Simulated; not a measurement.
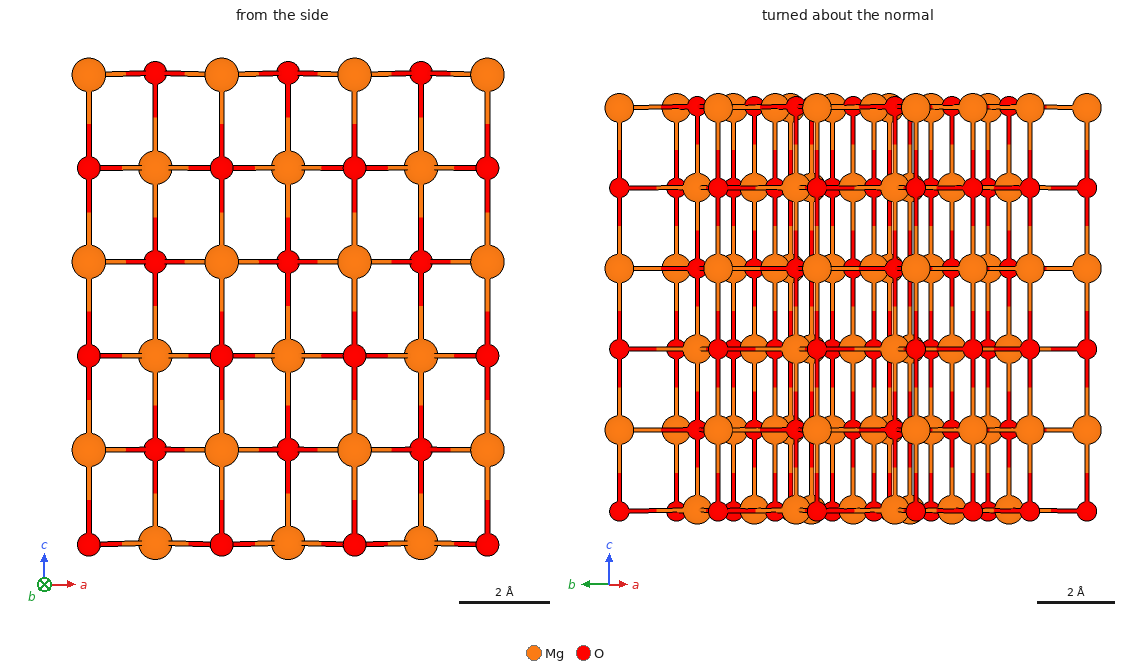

A ball-and-stick picture of a periodic slab, seen from the side and turned about the normal. The surface normal points up in side views; the vacuum is left out. 3×3 cells are drawn in the plane, with atoms at the edges repeated.

The cell holds 6 Mg, 6 O. The slab was cut from bulk MgO (Fm-3m).

> What do the upper and lower surfaces expose?

The top face ends in Mg and O, the bottom face in Mg and O. The two faces are alike.

> How far does the slab extend along the normal?

About 11 Å from the lowest to the highest atom.

> Go down through the slab and list the planes.

Six planes: MgO / MgO / MgO / MgO / MgO / MgO.

> Name the surface by its Miller indices.

(1 0 0).

The calculation used DFT r2SCAN, scalar-relativistic, plane waves, PAW, with wavefunction cutoff 500 eV, Brillouin-zone sampling on a 9×9×1 mesh, Gaussian smearing of 0.05 eV, no spin polarisation.

> What band alignment to vacuum does the top face give?

The valence edge lies 5.43 eV below it (ionisation potential) and the conduction edge 1.12 eV (electron affinity). These are Kohn-Sham band edges, only estimates of the true removal and addition energies, and on cut faces they can belong to dangling-bond states in place of the bulk bands.

The starting point was a structure based on an entry of the Crystallography Open Database, from which, or from its relaxed cell, a slab was cut. The atoms were relaxed in a fixed cell with DFT r2SCAN, scalar-relativistic, plane waves, PAW.

Cost: a run of the r2SCAN relaxation behind this (12 atoms in its input) took 2.7 min of wall time on one thread of Arm Neoverse V1, with a peak memory of 0.87 GiB. The command was `dft run input.yaml --threads 1 --pin off --max-ram 2560MiB --backend cpu --events-out ev --progress --plain --runs-dir out`. The host was shared with other jobs. The program was a development build.
